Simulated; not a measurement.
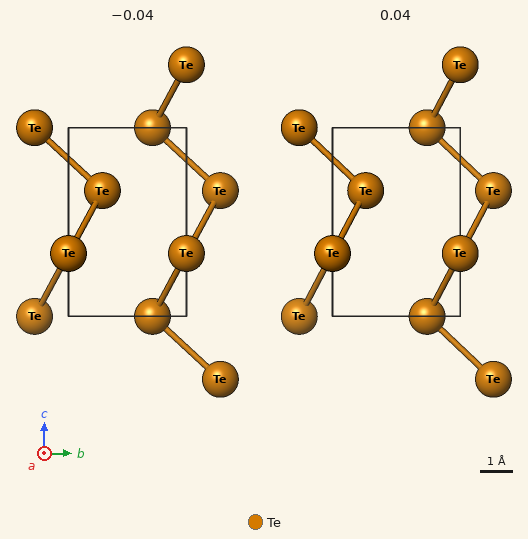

A crystal of Te (set up in P3_121), held at several strains, with the atoms relaxed (per unit of the tabulated number the cell is strained by 1.0 along [1 2 0], 1.0 along a). The picture shows the first and the last member. The picture is a ball-and-stick view of the cell of the calculation, seen along the a axis.

Computed with an electronic-structure code: PBE, built-in PAW. Set-up: plane-wave cutoff 420 eV; k-point mesh 6 × 6 × 4; occupations fermi-dirac; smearing width 0.05 eV; no spin polarisation; atoms relaxed in a fixed cell; force threshold 0.01 eV/Å.

| strain | energy (meV/atom) |
| --- | --- |
| −0.04 | 34.38 |
| −0.02 | 11.59 |
| −0.01 | 4.58 |
| 0 | 0.00 |
| 0.01 | −2.50 |
| 0.02 | ? |
| 0.04 | −0.61 |

Estimate the missing row from the others, and compare with the calculation.

A parabola through three neighbouring rows (0, 0.01, 0.04) gives, with Lagrange weights, (−0.5000)(0.00) + (1.3333)(−2.50) + (0.1667)(−0.61) = −3.43 meV/atom. The calculation gives −3.25 meV/atom. The estimate is 0.18 meV/atom too low. The lowest tabulated energy lies at 0.02, so the unstrained cell isn't a minimum along this strain at this level. From the first member to the last: Te–Te 2.906 → 2.871 Å.

The whole series:

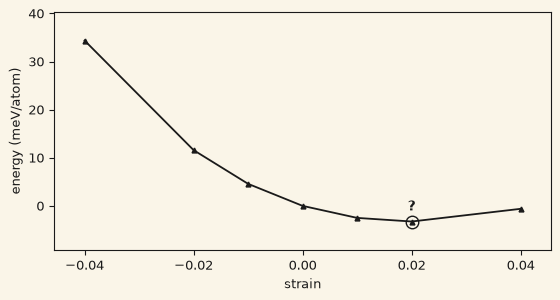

Whether another phase lies lower wasn't checked.

Run times: 7 timed runs behind this (PBE relaxation; inputs of 3 atoms) took 7.8 to 9.8 s of wall time each (median 9 s), on 2 threads of Arm Neoverse V2. Launch command: `dft run input.yaml --threads 2 --pin off --max-ram 5632MiB --backend cpu --events-out ev --progress --plain --runs-dir out`. The hosts were shared, and the program was a development build.
